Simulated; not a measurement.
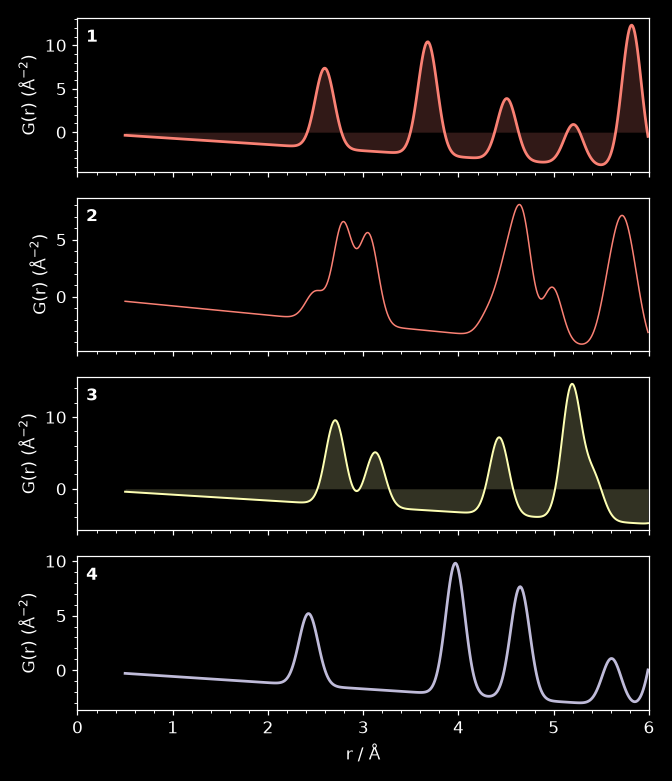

Computed X-ray G(r), with each pair weighted by the product of the atomic numbers (X-ray weights at Q = 0) and a uniform peak width σ = 0.10 Å. There is no Q-range truncation.

Candidate structures:

A. 
```cif
data_structure
_symmetry_space_group_name_H-M 'Pm-3n'
_symmetry_Int_Tables_number 223
_cell_length_a 4.9928
_cell_length_b 4.9928
_cell_length_c 4.9928
_cell_angle_alpha 90.000
_cell_angle_beta 90.000
_cell_angle_gamma 90.000
_cell_volume 124.46
loop_
_atom_site_label
_atom_site_type_symbol
_atom_site_symmetry_multiplicity
_atom_site_Wyckoff_symbol
_atom_site_fract_x
_atom_site_fract_y
_atom_site_fract_z
_atom_site_occupancy
Mo1 Mo 2 a 0.00000 0.00000 0.00000 1
Mo2 Mo 6 c 0.25000 0.00000 0.50000 1
```

B. 
Space group Fd-3m:1 (No. 227). a = 5.613 Å, b = 5.613 Å, c = 5.613 Å, α = 90.00°, β = 90.00°, γ = 90.00°
| atom | site | symmetry | x | y | z |
| --- | --- | --- | --- | --- | --- |
| Mo | 8b | -43m | 0.2500 | 0.2500 | 0.7500 |

C. 
```
Mo
1.0
     3.13159    0.00000    0.00000
     0.00000    3.13159    0.00000
     0.00000    0.00000    3.13159
Mo
2
Direct
  0.00000 0.00000 0.00000
  0.50000 0.50000 0.50000
```

D. 
```yaml
crystal:
  lattice:
    - [2.60394, 0.00000, 0.00000]
    - [0.00000, 2.60394, 0.00000]
    - [0.00000, 0.00000, 2.60394]
  atoms:
    - { symbol: Mo, position: [0.00000, 0.00000, 0.00000] }
```

Origins: A, the input geometry of an electronic-structure calculation (not necessarily at equilibrium); the starting structure was generated, so it need not be a known form of this composition; B, coordinates from a relaxation with DFT, PBEsol, plane waves (420 eV) with PAW, scalar-relativistic; the starting structure was generated, so it need not be a known form of this composition; C, coordinates from a relaxation with DFT, PBEsol, plane waves (420 eV) with PAW, scalar-relativistic; D, the geometry relaxed with DFT, PBE, plane waves (420 eV) with PAW, scalar-relativistic; the starting structure was generated, so it need not be a known form of this composition.

Match each curve to its structure.

curve 1 is D (Mo, first clear peaks at 2.60 Å (Mo–Mo) and 3.68 Å (Mo–Mo)); curve 2 is A (Mo, first clear peaks at 2.79 Å (Mo–Mo) and 3.05 Å (Mo–Mo)); curve 3 is C (Mo, first clear peaks at 2.71 Å (Mo–Mo) and 3.13 Å (Mo–Mo)); curve 4 is B (Mo, first clear peaks at 2.43 Å (Mo–Mo) and 3.97 Å (Mo–Mo)).

Time and hardware: 4 timed runs behind this took 0.97 to 7.3 s of wall time each, on 1 to 4 threads of various Arm Neoverse and Intel Xeon processors (where recorded). Among them: PBEsol relaxation (2 runs), 0.97 to 2.3 s each on 2 to 4 threads; PBE relaxation, 7.3 s on one thread. Launch command of the longest: `dft run input.yaml --threads 1 --pin off --max-ram 3584MiB --backend cpu --events-out ev --progress --plain --runs-dir out`. This isn't a like-for-like benchmark. Some hosts were shared, so the times are rough. The program was a development build.
